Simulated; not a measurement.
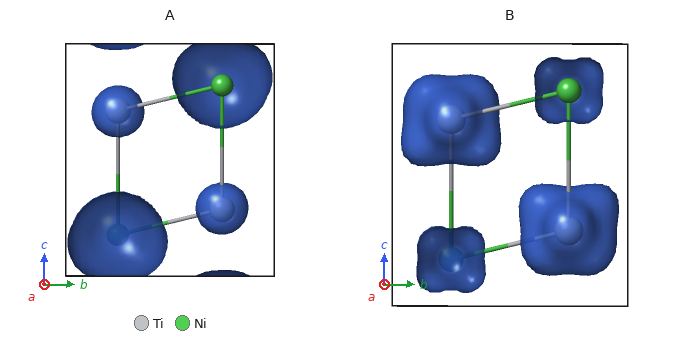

TiNi: densities of the states in two energy windows, as isosurfaces (each at a level of its own) in the conventional cell.

Space group P-1; computed without spin polarisation. The cell comes from a database of computed structures, not from a measurement.

All numbers below come from DFT PBE, scalar-relativistic, plane waves, PAW.

In a PAW calculation such maps are meaningful between the atoms, not at the nuclei.

**Match the panels to the energy ranges (zero at the Fermi level): −5.1 to −2.5 eV and 0.0 to +1.2 eV.**

Panel A: −5.1 to −2.5 eV, the middle third of the occupied valence band, mainly Ni 3d (65 %), Ti 3d (20 %) and Ni 4s (10 %).
Panel B: 0.0 to +1.2 eV, the empty states just over the Fermi level, mainly Ti 3d (75 %) and Ni 3d (20 %).
The characters are Löwdin shares on a minimal set of atomic orbitals.

Of two timed runs behind this (inputs of 4 atoms), the shorter took 51 s of wall time and the longer 79 s, on one thread of Arm Neoverse V2. The hosts were shared with other jobs. The program was a development build.
